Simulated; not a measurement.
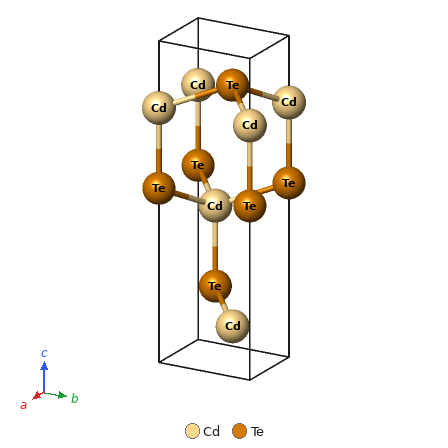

System: CdTe, space group F-43m (No. 216). The picture shows the cell.

The given structure:
```yaml
crystal:
  lattice:
    - [3.30869, -3.30869, 0.00000]
    - [3.30869, 0.00000, -3.30869]
    - [6.61737, 6.61737, 6.61737]
  atoms:
    - { symbol: Cd, position: [0.66667, 0.66667, 0.12503] }
    - { symbol: Cd, position: [0.00000, 0.00000, 0.79170] }
    - { symbol: Cd, position: [0.33333, 0.33333, 0.45837] }
    - { symbol: Te, position: [0.66667, 0.66667, 0.87503] }
    - { symbol: Te, position: [0.00000, 0.00000, 0.54170] }
    - { symbol: Te, position: [0.33333, 0.33333, 0.20837] }
```

Method: rigid slide of a crystal across a plane by tilting cell vector c, one fault a cell, unrelaxed, by plane-wave density functional theory with PAW datasets, free energies less that of the undisturbed cell; scalar-relativistic. Level: PBE, no spin polarisation.

- wave cutoff: 420 eV
- k mesh: 8×8×3
- occupations: Gaussian
- smearing width: 0.05 eV
- k shift: (0, 0, 0) (mesh steps)
- start: relaxed
- height of the cut: 0 (fraction of cell vector c)
- slip vector: (1, 0) (multiples of cell vectors a and b)

The points at slip 0.6, 0.7, 0.8 and 0.9 follow from computed ones by symmetry.

Predict the fault energy and shear traction against slip. The slip takes the values 0.0, 0.1, 0.2, 0.3, 0.4, 0.5, 0.6, 0.7, 0.8, 0.9.

The highest fault energy among the points, a lower bound to the barrier to rigid slip along this vector, is 480 mJ/m² at slip 0.5; no local minimum, hence no metastable fault, shows among the points. The shear traction goes from 0.00 GPa at slip 0.0 to −1.20 GPa at 0.9, not monotonically, with a high of 3.44 GPa at 0.3 and a low of −3.44 GPa at 0.7. The spacing at cut is 2.87 Å.

| slip (fraction of the slip vector) | fault energy (mJ/m²) | shear traction (GPa) |
| --- | --- | --- |
| 0.0 | 0.0 | 0.00 |
| 0.1 | 27.3 | 1.20 |
| 0.2 | 116.2 | 2.59 |
| 0.3 | 261.8 | 3.44 |
| 0.4 | 412.3 | 2.65 |
| 0.5 | 479.5 | 0.00 |
| 0.6 | 412.3 | −2.65 |
| 0.7 | 261.8 | −3.44 |
| 0.8 | 116.2 | −2.59 |
| 0.9 | 27.3 | −1.20 |

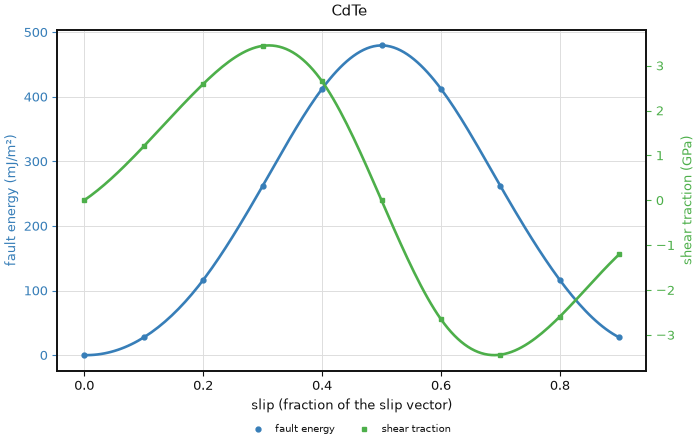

Note: odd k mesh can miss points on the zone edge.

Time and hardware: 6 of the runs behind this (PBE single point; inputs of 6 atoms) took 16 to 80 s of wall time each (median 70 s), on 2 threads of AMD EPYC 7R43 (Zen 3). Launch command: `dft run input.yaml --threads 2 --pin off --max-ram 5120MiB --backend cpu --events-out ev --progress --plain --runs-dir out`. The hosts were shared, so the times are rough. The program was a development build.
